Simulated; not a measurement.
Structure data:

```cif
data_structure
_symmetry_space_group_name_H-M 'R -3 m :H'
_symmetry_Int_Tables_number 166
_cell_length_a 2.9963
_cell_length_b 2.9963
_cell_length_c 13.6317
_cell_angle_alpha 90.000
_cell_angle_beta 90.000
_cell_angle_gamma 120.000
_cell_volume 105.99
loop_
_atom_site_label
_atom_site_type_symbol
_atom_site_symmetry_multiplicity
_atom_site_Wyckoff_symbol
_atom_site_fract_x
_atom_site_fract_y
_atom_site_fract_z
_atom_site_occupancy
W1 W 3 a 0.00000 0.00000 0.00000 1
N1 N 6 c 0.00000 0.00000 0.25702 1
```

Say what kind of structure these coordinates give.

Chemical formula WN2. The atoms follow space group R-3m (No. 166); the Bravais lattice is rhombohedral (trigonal R). Structure type: cadmium chloride (CdCl₂) type. One cell contains 3 W, 6 N, 9 atoms in all. The coordination shell of W holds six N in a distorted octahedral arrangement at 2.02 Å. N sits among three W in a trigonal pyramidal arrangement at 2.02 Å. Some metal-metal contacts may not be counted. The contacts within bonding distance build WN2 layers parallel to (001).

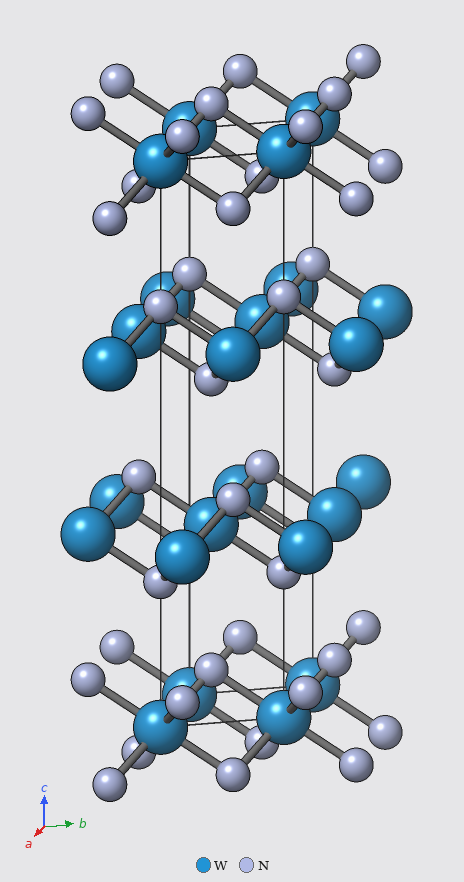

The image is a ball-and-stick drawing of a crystal, viewed slightly off an axis. The box is the conventional unit cell; atoms on or close to its faces, edges and corners are drawn wherever they repeat. Neighbours across the faces are drawn wherever a bond reaches them.

Its origin is a structure as deposited in the Crystallography Open Database. It was relaxed with the program, DFT PBE+D3(BJ), scalar-relativistic, plane waves, PAW under a constraint or pressure on the cell, so some stress remains.

Time and hardware: the PBE+D3(BJ) cell relaxation behind this (3 atoms in its input) needed 91 s on one thread of Intel Xeon at 2.5 GHz (Skylake/Cascade Lake), with a peak memory of 0.61 GiB. Command: `dft run input.yaml --threads 1 --pin off --max-ram 3072MiB --backend cpu --events-out ev --progress --plain --runs-dir out`. The host was shared, and the program was a development build.
